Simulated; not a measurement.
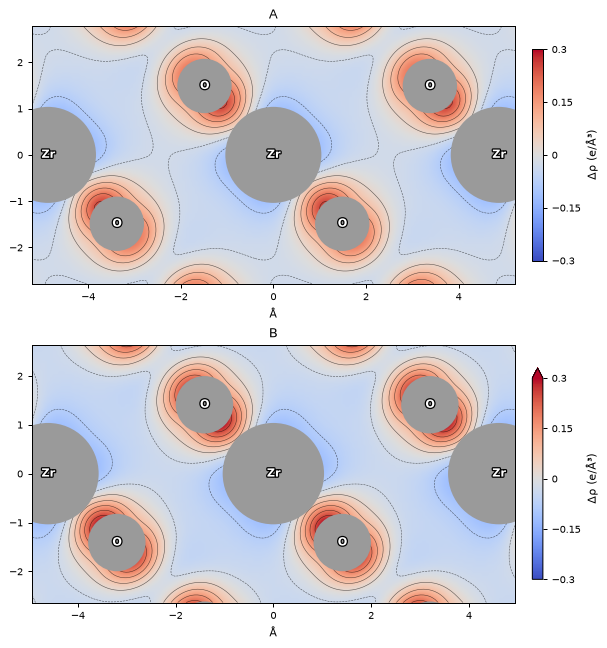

ZrO2: deformation density on the (001) plane of the conventional cell at two volumes, with the same fractional coordinates and one colour scale. Grey discs cover the cores.

Space group P4_2/mnm. This isn't the usual form at ambient conditions. The cell comes from a database of computed structures, not from a measurement.

Level of theory: DFT PBE, scalar-relativistic, plane waves, PAW.

Q: Which panel is the larger cell, by how much, and what changes?

A: A is the larger cell: B has 85 % of the volume of A.
The pressure is 3 GPa in A and 52 GPa in B.
Bader charges in A: Zr +2.62 and O −1.31 e; in B: Zr +2.60 and O −1.30 e.
The rearranged charge is 0.33 e an atom in A and 0.33 e in B.
The scaled cell isn't relaxed: forces reach 0.6 eV/Å.

Run times: 40 s (base cell) and 37 s (scaled cell), on 2 threads of Arm Neoverse N1, on a shared host.
